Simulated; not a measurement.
Input structure:

```
Cd O
1.0
     4.69630    0.00000    0.00000
     0.00000    4.69630    0.00000
     0.00000    0.00000    4.69630
Cd O
4 4
Cartesian
  0.0000 0.0000 0.0000
  0.0000 2.3481 2.3481
  2.3481 0.0000 2.3481
  2.3481 2.3481 0.0000
  2.3481 0.0000 0.0000
  2.3481 2.3481 2.3481
  0.0000 0.0000 2.3481
  0.0000 2.3481 0.0000
```

What does this file describe?

Formula: CdO. The structure has Fm-3m (No. 225) symmetry and a face-centred cubic lattice. Its structure type: rock salt (NaCl type). The cell has 8 atoms, namely 4 Cd, 4 O. Cd is surrounded by six O in an octahedral arrangement at 2.35 Å. Around each O lie six Cd in an octahedral arrangement at 2.35 Å. The bonds build a three-dimensional framework.

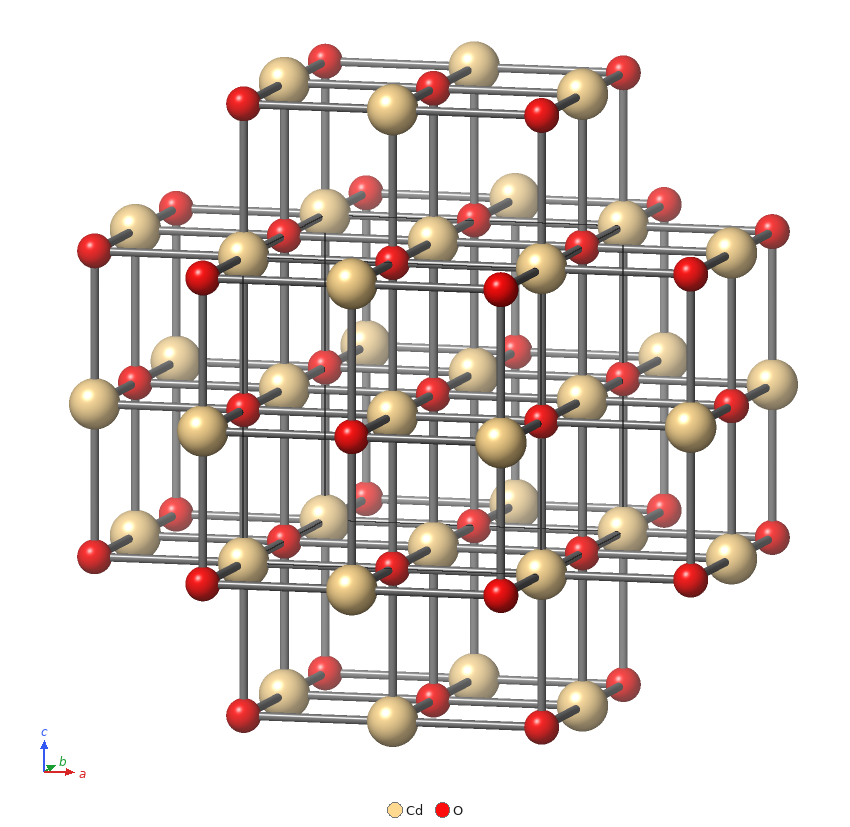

This ball-and-stick model is shown slightly off an axis. One conventional unit cell is outlined, and atoms on its boundary appear in each equivalent place. Atoms just outside the outline that bond to atoms inside are added. Colours: cadmium orange, oxygen red.

Starting structure: a structure as deposited in the Crystallography Open Database. Earlier steps of the study may have refined or changed the cell and positions. It went into a calculation with the program.

At this level of theory the cell isn't at rest (compressed, at 6 GPa), so its distances can differ from those at equilibrium, the more so the softer the solid.

The run behind this (2 atoms in its input) took 18 s of wall time on one thread (processor not recorded). The program was a development build.
